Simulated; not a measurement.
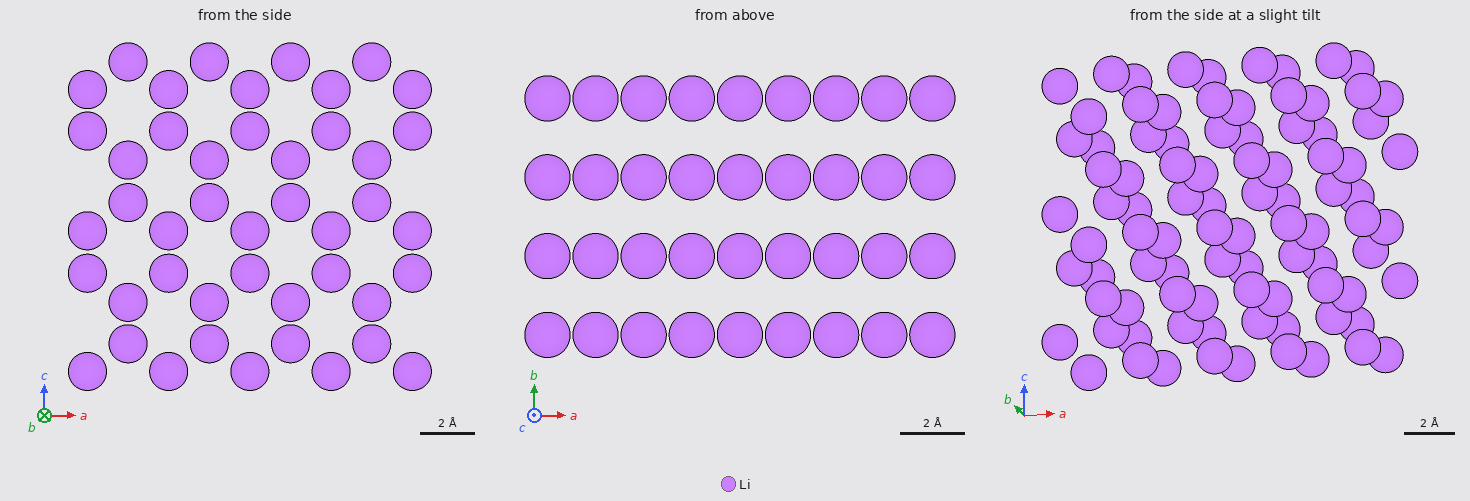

A spheres-only picture of a periodic slab, seen from the side, from above and from the side at a slight tilt. The surface normal points up in side views; the vacuum is left out. 4×2 cells are drawn in the plane, with atoms at the edges repeated.

The cell holds 10 Li. The slab was cut from bulk Li (P6_3/mmc).

Question: What height do the atoms span?

Answer: About 12 Å from the lowest to the highest atom.

Question: Count the planes and say what each contains, starting at the top.

Answer: Ten planes: Li / Li / Li / Li / Li / Li / Li / Li / Li / Li.

Question: Which lattice plane is parallel to the surface?

Answer: (1 0 0).

Calculation details: DFT PBEsol, scalar-relativistic, plane waves, PAW; a kinetic-energy cutoff of 420 eV, k-point mesh 11×7×1, Gaussian smearing of 0.1 eV, no spin polarisation.

Question: Predict the work functions of both surfaces.

Answer: 3.15 eV on both faces.

It derives from a structure based on an entry of the Crystallography Open Database, from which, or from its relaxed cell, a slab was cut. The atoms were relaxed in a fixed cell with DFT PBEsol, scalar-relativistic, plane waves, PAW.

Time and hardware: the PBEsol relaxation behind this (10 atoms in its input) took 99 s on one thread (processor not recorded). The program was a development build.
